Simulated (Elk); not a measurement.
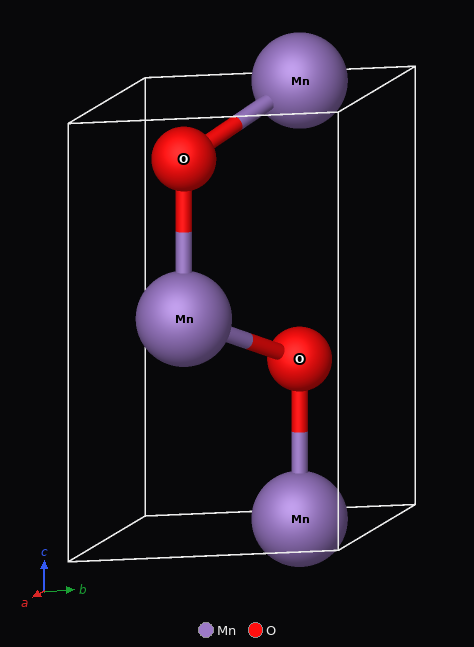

The image is a ball-and-stick drawing of a crystal, viewed slightly off an axis. Atoms at the boundary of the conventional unit cell (the box) are drawn once for each face, edge or corner they touch.

Question: Find the formula by counting the atoms in the cell.

Answer: MnO. The cell holds 2 Mn, 2 O, counting shared atoms by their share.

Question: What are the crystal system and the lattice centring?

Answer: Primitive hexagonal.

Question: What is the Hermann-Mauguin symbol of the space group?

Answer: P6_3mc (No. 186), with Mn on 2b and O on 2b.

Question: Which textbook structure type do you recognise?

Answer: Wurtzite.

Question: What kind of network do the bonds form?

Answer: The bonds build a three-dimensional framework.

Origin of the cell: a structure as deposited in the Crystallography Open Database. The cell was then strained or its atoms displaced on purpose. A calculation with Elk used it as input.

A run of the Elk calculation behind this (4 atoms in its input) needed 42 min of wall time on one thread of Arm Neoverse N1. The command was `OMP_NUM_THREADS=1 elk`. The host was shared, so the time is rough.
